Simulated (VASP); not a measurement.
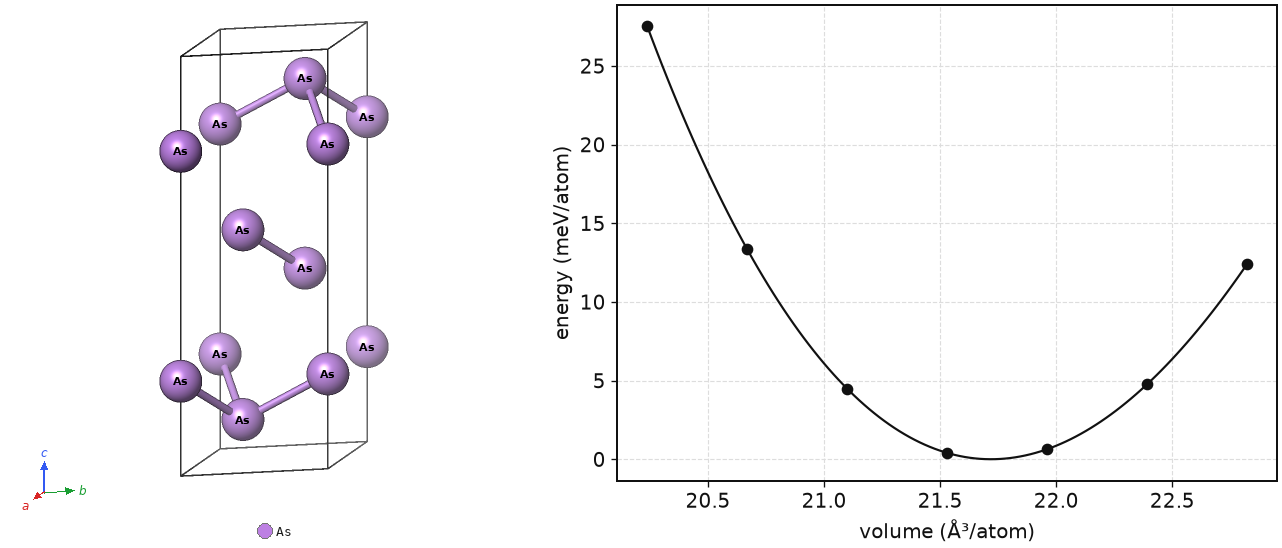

Plotted: energy against volume for As, space group R-3m (No. 166). The conventional cell is drawn beside the plot.

Structure:
```xyz
2
Lattice="1.8808 1.0859 3.5141 -1.8808 1.0859 3.5141 0.0000 -2.1718 3.5141" Properties=species:S:1:pos:R:3 pbc="T T T"
As    0.0000    0.0000    2.3825
As    0.0000    0.0000    8.1597
```

Computed with VASP 6.6.1: plane-wave DFT, no spin polarisation; energies at scaled volumes of the given cell, shape and fractions fixed, counted from the fit's minimum, third-order Birch-Murnaghan fit. Level: PBEsol.

| setting | value |
| --- | --- |
| k mesh | 9×9×9 |
| occupations | Fermi–Dirac |
| smearing width | 0.05 eV |
| potentials | VASP PAW PBE potentials, recommended |
| wave cutoff | 520 eV |

From this curve and the settings, what does the calculation give for the pressure at the same points?

The pressure falls from 6.33 GPa at volume 20.24 Å³/atom to −3.45 GPa at 22.82 Å³/atom, and changes sign near 21.72 Å³/atom.

```csv
volume (Å³/atom),pressure (GPa)
20.24,6.33
20.67,4.25
21.10,2.38
21.53,0.69
21.96,-0.84
22.39,-2.21
22.82,-3.45
```

Caveats: the atomic fractions, and in a volume scan the shape, are frozen while scaling, which makes layered, chain and framework solids too stiff.

Wall time of the runs with 2 atoms in the input: PBEsol equation of state (7 runs), 12 to 92 s each; PBEsol single point, 13 s. They ran on one MPI rank of Intel Xeon 6975P-C (Granite Rapids). Launch command: `mpirun -np 1 vasp_std > vasp.out`. Each time covers all that its run computed. The hosts were shared with other jobs, which can slow a run.
